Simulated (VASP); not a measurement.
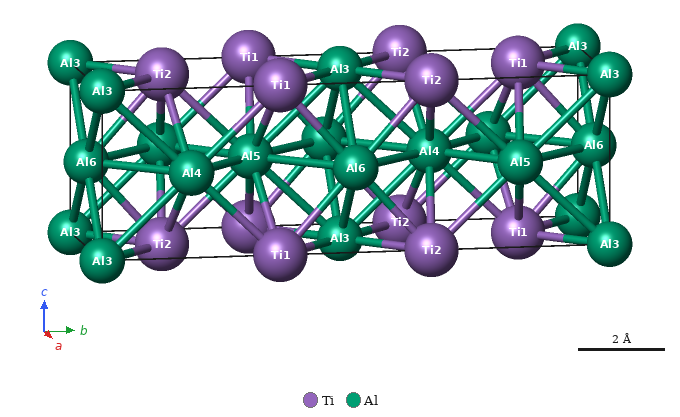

**Figure 1.** The starting structure (ball-and-stick view of the cell 2 times as large as that of the calculation, set on its symmetry axes, seen slightly off an axis; atoms are numbered from 1 in the order of the input). An atom can appear more than once, as a periodic image.

**TiAl2: geometry relaxation (part 1 of 3)**

The run: geometry relaxation of TiAl2 (6 atoms in the cell). Method and program: Kohn-Sham DFT of a periodic cell, PBE, VASP PAW PBE potentials, recommended, no spin polarisation (VASP 6.6.1).

The structure derives from an entry of the Crystallography Open Database.

OSZICAR
```
N       E                     dE             d eps       ncg     rms          rms(c)
DAV:   1     0.349193541851E+03    0.34919E+03   -0.18313E+04  2288   0.181E+03
DAV:   2     0.692409941549E+01   -0.34227E+03   -0.33839E+03  2294   0.493E+02
DAV:   3    -0.333057073233E+02   -0.40230E+02   -0.39660E+02  4100   0.136E+02
DAV:   4    -0.368770680020E+02   -0.35714E+01   -0.35486E+01  3440   0.375E+01
DAV:   5    -0.371016336023E+02   -0.22457E+00   -0.22449E+00  3534   0.839E+00    0.150E+01
RMM:   6    -0.331318138695E+02    0.39698E+01   -0.39002E+01  3211   0.419E+01    0.368E+00
RMM:   7    -0.331294118894E+02    0.24020E-02   -0.34650E+00  3255   0.124E+01    0.263E+00
RMM:   8    -0.330758189954E+02    0.53593E-01   -0.11267E+00  2958   0.743E+00    0.132E+00
RMM:   9    -0.331099575861E+02   -0.34139E-01   -0.51684E-01  3246   0.386E+00    0.633E-01
RMM:  10    -0.331173839757E+02   -0.74264E-02   -0.18449E-01  3056   0.329E+00    0.402E-01
RMM:  11    -0.331204878816E+02   -0.31039E-02   -0.82103E-02  3230   0.168E+00    0.151E-01
RMM:  12    -0.331251585086E+02   -0.46706E-02   -0.48314E-02  3290   0.989E-01    0.158E-01
RMM:  13    -0.331258462539E+02   -0.68775E-03   -0.14908E-02  3247   0.726E-01    0.148E-01
RMM:  14    -0.331268340780E+02   -0.98782E-03   -0.10796E-02  3600   0.459E-01    0.157E-01
RMM:  15    -0.331273064585E+02   -0.47238E-03   -0.50539E-03  3690   0.308E-01    0.170E-01
RMM:  16    -0.331274500191E+02   -0.14356E-03   -0.43856E-03  3341   0.352E-01    0.104E-01
RMM:  17    -0.331277296748E+02   -0.27966E-03   -0.25495E-03  3338   0.257E-01    0.218E-01
RMM:  18    -0.331280370866E+02   -0.30741E-03   -0.23458E-03  3495   0.207E-01    0.300E-01
RMM:  19    -0.331281077060E+02   -0.70619E-04   -0.95684E-04  3413   0.134E-01    0.295E-01
RMM:  20    -0.331281276174E+02   -0.19911E-04   -0.82211E-04  3267   0.119E-01    0.268E-01
RMM:  21    -0.331281636771E+02   -0.36060E-04   -0.58856E-04  3249   0.963E-02    0.258E-01
RMM:  22    -0.331281751560E+02   -0.11479E-04   -0.41075E-04  3304   0.852E-02    0.244E-01
RMM:  23    -0.331281853056E+02   -0.10150E-04   -0.38023E-04  3203   0.821E-02    0.220E-01
RMM:  24    -0.331281033849E+02    0.81921E-04   -0.89004E-04  3896   0.221E-01    0.574E-02
RMM:  25    -0.331281302687E+02   -0.26884E-04   -0.43032E-04  3393   0.109E-01    0.200E-02
RMM:  26    -0.331281332955E+02   -0.30268E-05   -0.12162E-04  3168   0.632E-02    0.243E-02
RMM:  27    -0.331281441214E+02   -0.10826E-04   -0.12554E-04  2774   0.379E-02    0.274E-02
RMM:  28    -0.331281513268E+02   -0.72054E-05   -0.85433E-05  2322   0.284E-02    0.280E-02
RMM:  29    -0.331281584669E+02   -0.71400E-05   -0.83392E-05  2318   0.263E-02    0.231E-02
RMM:  30    -0.331281630003E+02   -0.45334E-05   -0.66807E-05  2421   0.254E-02    0.237E-02
RMM:  31    -0.331281680981E+02   -0.50978E-05   -0.68700E-05  2855   0.409E-02    0.789E-03
RMM:  32    -0.331281718519E+02   -0.37538E-05   -0.47302E-05  2139   0.264E-02    0.846E-03
RMM:  33    -0.331281755198E+02   -0.36679E-05   -0.43484E-05  2115   0.204E-02    0.735E-03
RMM:  34    -0.331281778129E+02   -0.22931E-05   -0.31318E-05  1855   0.162E-02    0.425E-03
RMM:  35    -0.331281799231E+02   -0.21103E-05   -0.29064E-05  1970   0.203E-02    0.415E-03
RMM:  36    -0.331281813829E+02   -0.14597E-05   -0.23644E-05  1738   0.156E-02    0.347E-03
RMM:  37    -0.331281822574E+02   -0.87449E-06   -0.16680E-05  1686   0.140E-02    0.326E-03
RMM:  38    -0.331281827041E+02   -0.44677E-06   -0.12757E-05  1445   0.134E-02    0.350E-03
RMM:  39    -0.331281827355E+02   -0.31332E-07   -0.95963E-06  1350   0.134E-02
   1 F= -.33128183E+02 E0= -.33119331E+02  d E =-.331282E+02
       N       E                     dE             d eps       ncg     rms          rms(c)
DAV:   1    -0.329911992320E+02    0.13698E+00   -0.16840E+01  2978   0.783E+01    0.112E+00
RMM:   2    -0.331717315929E+02   -0.18053E+00   -0.20863E+00  2789   0.130E+01    0.603E-01
RMM:   3    -0.331863335116E+02   -0.14602E-01   -0.23941E-01  2880   0.531E+00    0.342E-01
RMM:   4    -0.331888539283E+02   -0.25204E-02   -0.57027E-02  3091   0.239E+00    0.134E-01
RMM:   5    -0.331905817951E+02   -0.17279E-02   -0.20254E-02  3592   0.125E+00    0.769E-02
RMM:   6    -0.331913509959E+02   -0.76920E-03   -0.89780E-03  3679   0.606E-01    0.245E-02
RMM:   7    -0.331918054295E+02   -0.45443E-03   -0.49771E-03  3768   0.337E-01    0.102E-02
RMM:   8    -0.331921299198E+02   -0.32449E-03   -0.35211E-03  3835   0.244E-01    0.702E-03
RMM:   9    -0.331923413052E+02   -0.21139E-03   -0.23235E-03  3460   0.192E-01    0.534E-03
RMM:  10    -0.331925014828E+02   -0.16018E-03   -0.17415E-03  3341   0.159E-01    0.335E-03
RMM:  11    -0.331926108437E+02   -0.10936E-03   -0.11979E-03  3308   0.136E-01    0.208E-03
RMM:  12    -0.331926967991E+02   -0.85955E-04   -0.93987E-04  3145   0.115E-01    0.283E-03
RMM:  13    -0.331927586693E+02   -0.61870E-04   -0.67843E-04  3012   0.965E-02    0.355E-03
RMM:  14    -0.331928073976E+02   -0.48728E-04   -0.53218E-04  2881   0.830E-02    0.490E-03
RMM:  15    -0.331928435322E+02   -0.36135E-04   -0.39851E-04  2860   0.723E-02    0.454E-03
RMM:  16    -0.331928726284E+02   -0.29096E-04   -0.31862E-04  2739   0.631E-02    0.540E-03
RMM:  17    -0.331928946378E+02   -0.22009E-04   -0.24301E-04  2701   0.554E-02    0.525E-03
RMM:  18    -0.331929123084E+02   -0.17671E-04   -0.19674E-04  2698   0.494E-02    0.491E-03
RMM:  19    -0.331929262324E+02   -0.13924E-04   -0.15492E-04  2352   0.436E-02    0.497E-03
RMM:  20    -0.331929379538E+02   -0.11721E-04   -0.12675E-04  2561   0.399E-02    0.664E-03
RMM:  21    -0.331929466328E+02   -0.86790E-05   -0.10034E-04  2502   0.359E-02    0.588E-03
RMM:  22    -0.331929540136E+02   -0.73808E-05   -0.83107E-05  2196   0.318E-02    0.597E-03
RMM:  23    -0.331929599427E+02   -0.59291E-05   -0.66913E-05  2096   0.290E-02    0.603E-03
RMM:  24    -0.331929649174E+02   -0.49747E-05   -0.55907E-05  2050   0.266E-02    0.630E-03
RMM:  25    -0.331929689155E+02   -0.39981E-05   -0.45725E-05  2070   0.246E-02    0.631E-03
RMM:  26    -0.331929722888E+02   -0.33733E-05   -0.38726E-05  2051   0.228E-02    0.638E-03
RMM:  27    -0.331929749874E+02   -0.26985E-05   -0.32072E-05  2143   0.213E-02    0.620E-03
RMM:  28    -0.331929773986E+02   -0.24112E-05   -0.27586E-05  1904   0.198E-02    0.639E-03
RMM:  29    -0.331929791815E+02   -0.17830E-05   -0.22640E-05  2080   0.188E-02    0.599E-03
RMM:  30    -0.331929806361E+02   -0.14546E-05   -0.20024E-05  2326   0.183E-02    0.516E-03
RMM:  31    -0.331929818596E+02   -0.12235E-05   -0.18317E-05  2333   0.184E-02    0.341E-03
RMM:  32    -0.331929830448E+02   -0.11851E-05   -0.14613E-05  2106   0.158E-02    0.311E-03
RMM:  33    -0.331929839675E+02   -0.92277E-06   -0.11664E-05  1721   0.143E-02    0.290E-03
RMM:  34    -0.331929847802E+02   -0.81269E-06   -0.10269E-05  1613   0.140E-02    0.294E-03
RMM:  35    -0.331929855029E+02   -0.72263E-06   -0.92966E-06  1655   0.137E-02
   2 F= -.33192986E+02 E0= -.33184213E+02  d E =-.648028E-01
       N       E                     dE             d eps       ncg     rms          rms(c)
DAV:   1    -0.330913027555E+02    0.10168E+00   -0.93615E+00  2918   0.593E+01    0.842E-01
RMM:   2    -0.331958507793E+02   -0.10455E+00   -0.12060E+00  2794   0.981E+00    0.457E-01
RMM:   3    -0.332041340464E+02   -0.82833E-02   -0.13724E-01  2892   0.400E+00    0.261E-01
RMM:   4    -0.332055435505E+02   -0.14095E-02   -0.32910E-02  3087   0.180E+00    0.100E-01
RMM:   5    -0.332065345746E+02   -0.99102E-03   -0.11726E-02  3556   0.950E-01    0.579E-02
RMM:   6    -0.332070096116E+02   -0.47504E-03   -0.55329E-03  3670   0.474E-01    0.223E-02
RMM:   7    -0.332072792663E+02   -0.26965E-03   -0.29732E-03  3693   0.263E-01    0.792E-03
RMM:   8    -0.332074786098E+02   -0.19934E-03   -0.21781E-03  3661   0.191E-01    0.618E-03
RMM:   9    -0.332076043983E+02   -0.12579E-03   -0.13890E-03  3298   0.149E-01    0.504E-03
RMM:  10    -0.332077021135E+02   -0.97715E-04   -0.10697E-03  3154   0.123E-01    0.485E-03
RMM:  11    -0.332077677355E+02   -0.65622E-04   -0.72434E-04  3006   0.103E-01    0.643E-03
RMM:  12    -0.332078185021E+02   -0.50767E-04   -0.56562E-04  3078   0.901E-02    0.373E-03
RMM:  13    -0.332078552378E+02   -0.36736E-04   -0.40624E-04  2883   0.761E-02    0.566E-03
RMM:  14    -0.332078837802E+02   -0.28542E-04   -0.31939E-04  2822   0.651E-02    0.573E-03
RMM:  15    -0.332079047905E+02   -0.21010E-04   -0.23699E-04  2694   0.565E-02    0.611E-03
RMM:  16    -0.332079216845E+02   -0.16894E-04   -0.19155E-04  2649   0.500E-02    0.623E-03
RMM:  17    -0.332079346982E+02   -0.13014E-04   -0.14529E-04  2564   0.445E-02    0.736E-03
RMM:  18    -0.332079446328E+02   -0.99346E-05   -0.12105E-04  2600   0.411E-02    0.608E-03
RMM:  19    -0.332079526399E+02   -0.80071E-05   -0.93772E-05  2435   0.360E-02    0.621E-03
RMM:  20    -0.332079596602E+02   -0.70203E-05   -0.82855E-05  2337   0.323E-02    0.615E-03
RMM:  21    -0.332079649369E+02   -0.52767E-05   -0.61865E-05  2247   0.296E-02    0.677E-03
RMM:  22    -0.332079707306E+02   -0.57937E-05   -0.66767E-05  2105   0.270E-02    0.709E-03
RMM:  23    -0.332079742652E+02   -0.35346E-05   -0.43452E-05  2050   0.250E-02    0.739E-03
RMM:  24    -0.332079801193E+02   -0.58541E-05   -0.66604E-05  1945   0.230E-02    0.746E-03
RMM:  25    -0.332079828178E+02   -0.26984E-05   -0.31823E-05  2093   0.218E-02    0.822E-03
RMM:  26    -0.332079890231E+02   -0.62053E-05   -0.66284E-05  2111   0.206E-02    0.893E-03
RMM:  27    -0.332079907465E+02   -0.17234E-05   -0.22075E-05  2053   0.191E-02    0.940E-03
RMM:  28    -0.332079943983E+02   -0.36518E-05   -0.41128E-05  1822   0.179E-02    0.957E-03
RMM:  29    -0.332079953416E+02   -0.94331E-06   -0.14589E-05  1752   0.169E-02    0.951E-03
RMM:  30    -0.332079957786E+02   -0.43698E-06   -0.11371E-05  2016   0.166E-02    0.884E-03
RMM:  31    -0.332079962222E+02   -0.44366E-06   -0.10964E-05  2076   0.160E-02    0.838E-03
RMM:  32    -0.332079973570E+02   -0.11348E-05   -0.17080E-05  1945   0.151E-02    0.788E-03
RMM:  33    -0.332079974726E+02   -0.11558E-06   -0.81771E-06  2135   0.153E-02
   3 F= -.33207997E+02 E0= -.33199114E+02  d E =-.798147E-01
       N       E                     dE             d eps       ncg     rms          rms(c)
DAV:   1    -0.332497942634E+02   -0.41797E-01   -0.19653E+00  2876   0.224E+01    0.176E+00
RMM:   2    -0.332115339045E+02    0.38260E-01   -0.48173E-01  2943   0.624E+00    0.575E-01
RMM:   3    -0.332127469708E+02   -0.12131E-02   -0.85632E-02  3230   0.241E+00    0.287E-01
RMM:   4    -0.332123727764E+02    0.37419E-03   -0.28111E-02  3198   0.124E+00    0.679E-02
RMM:   5    -0.332134885015E+02   -0.11157E-02   -0.10742E-02  3482   0.623E-01    0.970E-02
RMM:   6    -0.332139276017E+02   -0.43910E-03   -0.39807E-03  3517   0.381E-01    0.799E-02
RMM:   7    -0.332142957787E+02   -0.36818E-03   -0.25276E-03  3547   0.277E-01    0.316E-02
RMM:   8    -0.332144757213E+02   -0.17994E-03   -0.16575E-03  3482   0.225E-01    0.874E-03
RMM:   9    -0.332145606639E+02   -0.84943E-04   -0.97940E-04  3421   0.174E-01    0.210E-02
RMM:  10    -0.332146253659E+02   -0.64702E-04   -0.69627E-04  3398   0.125E-01    0.140E-02
RMM:  11    -0.332146687976E+02   -0.43432E-04   -0.46618E-04  3153   0.100E-01    0.105E-02
RMM:  12    -0.332146974477E+02   -0.28650E-04   -0.31273E-04  3219   0.918E-02    0.801E-03
RMM:  13    -0.332147200008E+02   -0.22553E-04   -0.25478E-04  2880   0.676E-02    0.291E-03
RMM:  14    -0.332147354729E+02   -0.15472E-04   -0.17387E-04  2747   0.553E-02    0.365E-03
RMM:  15    -0.332147475774E+02   -0.12104E-04   -0.13658E-04  2677   0.476E-02    0.721E-03
RMM:  16    -0.332147567519E+02   -0.91745E-05   -0.10354E-04  2404   0.406E-02    0.948E-03
RMM:  17    -0.332147639850E+02   -0.72332E-05   -0.82176E-05  2532   0.357E-02    0.111E-02
RMM:  18    -0.332147698774E+02   -0.58923E-05   -0.64523E-05  2554   0.353E-02    0.157E-02
RMM:  19    -0.332147743577E+02   -0.44803E-05   -0.53573E-05  2432   0.288E-02    0.148E-02
RMM:  20    -0.332147779559E+02   -0.35982E-05   -0.41481E-05  2079   0.247E-02    0.153E-02
RMM:  21    -0.332147808868E+02   -0.29309E-05   -0.34220E-05  1996   0.224E-02    0.158E-02
RMM:  22    -0.332147830006E+02   -0.21138E-05   -0.27338E-05  1952   0.207E-02    0.153E-02
RMM:  23    -0.332147848709E+02   -0.18703E-05   -0.23072E-05  2245   0.201E-02    0.145E-02
RMM:  24    -0.332147863938E+02   -0.15229E-05   -0.19921E-05  2287   0.199E-02    0.130E-02
RMM:  25    -0.332147877448E+02   -0.13510E-05   -0.17184E-05  2273   0.191E-02    0.121E-02
RMM:  26    -0.332147888121E+02   -0.10674E-05   -0.14174E-05  2131   0.176E-02    0.111E-02
RMM:  27    -0.332147896310E+02   -0.81886E-06   -0.11280E-05  2008   0.162E-02    0.103E-02
RMM:  28    -0.332147903004E+02   -0.66938E-06   -0.94324E-06  1684   0.151E-02
   4 F= -.33214790E+02 E0= -.33206245E+02  d E =-.679283E-02
       N       E                     dE             d eps       ncg     rms          rms(c)
DAV:   1    -0.332157887666E+02   -0.99914E-03   -0.54197E-02  3148   0.370E+00    0.286E-01
RMM:   2    -0.332147946838E+02    0.99408E-03   -0.13812E-02  2945   0.104E+00    0.924E-02
RMM:   3    -0.332148269702E+02   -0.32286E-04   -0.22768E-03  3209   0.401E-01    0.462E-02
RMM:   4    -0.332148253926E+02    0.15776E-05   -0.82486E-04  3231   0.209E-01    0.117E-02
RMM:   5    -0.332148579294E+02   -0.32537E-04   -0.29865E-04  3504   0.104E-01    0.157E-02
RMM:   6    -0.332148724128E+02   -0.14483E-04   -0.11962E-04  3439   0.638E-02    0.135E-02
RMM:   7    -0.332148847438E+02   -0.12331E-04   -0.74053E-05  3091   0.493E-02    0.429E-03
RMM:   8    -0.332148912096E+02   -0.64658E-05   -0.55449E-05  3066   0.405E-02    0.160E-03
RMM:   9    -0.332148937652E+02   -0.25556E-05   -0.30225E-05  2730   0.290E-02    0.306E-03
RMM:  10    -0.332148962400E+02   -0.24748E-05   -0.22726E-05  2539   0.239E-02    0.686E-04
RMM:  11    -0.332148975790E+02   -0.13390E-05   -0.15303E-05  2374   0.189E-02    0.922E-04
RMM:  12    -0.332148985004E+02   -0.92147E-06   -0.10440E-05  2142   0.160E-02    0.728E-04
RMM:  13    -0.332148992033E+02   -0.70284E-06   -0.83760E-06  1929   0.143E-02
   5 F= -.33214899E+02 E0= -.33206417E+02  d E =-.690173E-02
       N       E                     dE             d eps       ncg     rms          rms(c)
DAV:   1    -0.332301522231E+02   -0.15254E-01   -0.87652E-01  2874   0.146E+01    0.111E+00
RMM:   2    -0.332165949206E+02    0.13557E-01   -0.19141E-01  2936   0.429E+00    0.400E-01
RMM:   3    -0.332170184926E+02   -0.42357E-03   -0.37339E-02  3248   0.163E+00    0.210E-01
RMM:   4    -0.332167470537E+02    0.27144E-03   -0.11850E-02  3274   0.834E-01    0.589E-02
RMM:   5    -0.332171854989E+02   -0.43845E-03   -0.47709E-03  3592   0.415E-01    0.642E-02
RMM:   6    -0.332173360891E+02   -0.15059E-03   -0.17118E-03  3525   0.257E-01    0.466E-02
RMM:   7    -0.332174685104E+02   -0.13242E-03   -0.12004E-03  3802   0.183E-01    0.281E-02
RMM:   8    -0.332175165136E+02   -0.48003E-04   -0.61985E-04  3471   0.157E-01    0.535E-03
RMM:   9    -0.332175585585E+02   -0.42045E-04   -0.46920E-04  3410   0.104E-01    0.846E-03
RMM:  10    -0.332175831812E+02   -0.24623E-04   -0.27255E-04  3199   0.799E-02    0.958E-03
RMM:  11    -0.332176022679E+02   -0.19087E-04   -0.20448E-04  3015   0.660E-02    0.160E-02
RMM:  12    -0.332176140783E+02   -0.11810E-04   -0.13676E-04  2859   0.562E-02    0.142E-02
RMM:  13    -0.332176232339E+02   -0.91556E-05   -0.10790E-04  2950   0.566E-02    0.745E-03
RMM:  14    -0.332176343128E+02   -0.11079E-04   -0.10937E-04  3402   0.663E-02    0.222E-02
RMM:  15    -0.332176351329E+02   -0.82010E-06   -0.69783E-05  3272   0.598E-02    0.726E-03
RMM:  16    -0.332176409730E+02   -0.58401E-05   -0.66115E-05  2811   0.374E-02    0.111E-02
RMM:  17    -0.332176422968E+02   -0.13238E-05   -0.26247E-05  2446   0.326E-02    0.432E-03
RMM:  18    -0.332176447593E+02   -0.24625E-05   -0.30886E-05  2295   0.261E-02    0.357E-03
RMM:  19    -0.332176458273E+02   -0.10680E-05   -0.17275E-05  2148   0.237E-02    0.214E-03
RMM:  20    -0.332176473321E+02   -0.15048E-05   -0.20568E-05  2174   0.220E-02    0.529E-04
RMM:  21    -0.332176476816E+02   -0.34947E-06   -0.69533E-06  1846   0.188E-02
   6 F= -.33217648E+02 E0= -.33209425E+02  d E =-.274848E-02
```

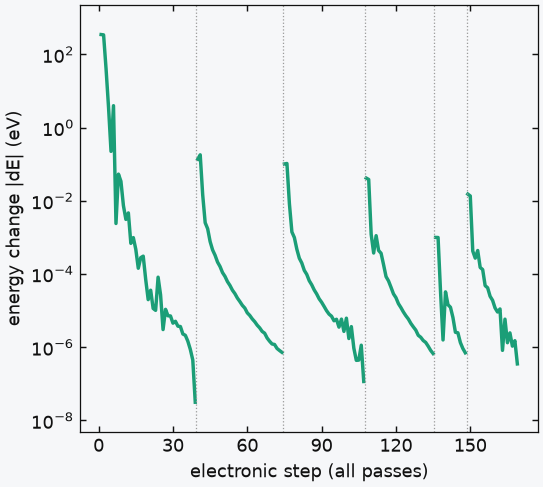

**Figure 2.** Convergence of the self-consistent field: energy change |dE| against the electronic step. Each stretch between dotted lines is the SCF of one geometry step of a relaxation. The 6 ionic steps take 13 to 39 electronic steps each. The density is held fixed in the first few steps, and dE rises again when its update begins.

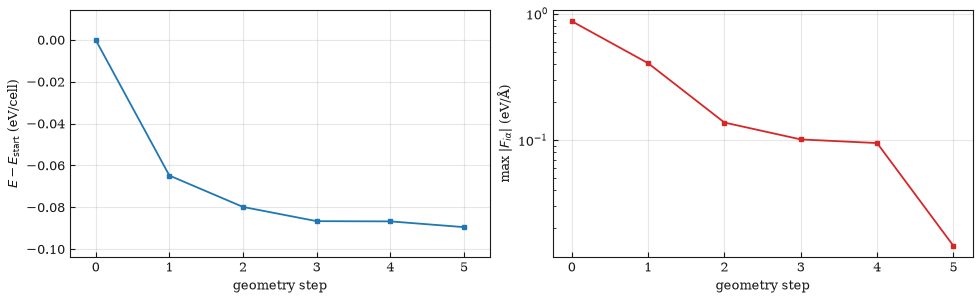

**Figure 3.** Progress of the relaxation, step by step (steps are counted from 0).

Timing: the PBE cell relaxation behind this (6 atoms in its input) needed 29 min of wall time on one MPI rank of Intel Xeon 6975P-C (Granite Rapids). Command: `mpirun -np 1 vasp_std > vasp.out`. The host was shared, so the time is rough.
